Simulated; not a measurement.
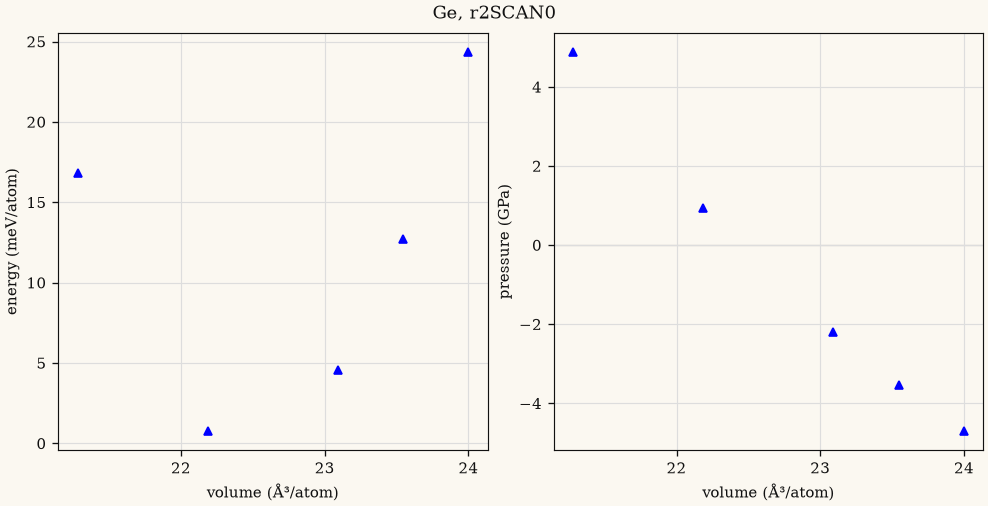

The picture above shows the energy and pressure against volume for Ge, space group Fd-3m (No. 227).

Cell as given: a = 4.001 Å, b = 4.001 Å, c = 4.001 Å, α = 60.00°, β = 60.00°, γ = 60.00°; 2 atoms.

Calculation: plane-wave DFT, no spin polarisation; energies at scaled volumes of the given cell, shape and fractions fixed, counted from the fit's minimum, third-order Birch-Murnaghan fit. Level: r2SCAN0.

- k mesh: 4×4×4
- occupations: Fermi–Dirac
- smearing width: 0.05 eV
- potentials: built-in PAW
- wave cutoff: 500 eV
- density cutoff: 2000 eV

The points at volume 21.73 Å³/atom and 22.64 Å³/atom are left out of the plot. What values does the calculation give there?

| volume (Å³/atom) | energy (meV/atom) | pressure (GPa) |
| --- | --- | --- |
| 21.73 | 5.99 | 2.81 |
| 22.64 | 0.44 | −0.71 |

Note: coarse k mesh.

The r2SCAN0 equation of state behind this (2 atoms in its input) took 54 s of wall time on 2 threads of Intel Xeon Platinum 8581C (Emerald Rapids). The host was shared with other jobs. The program was a development build.
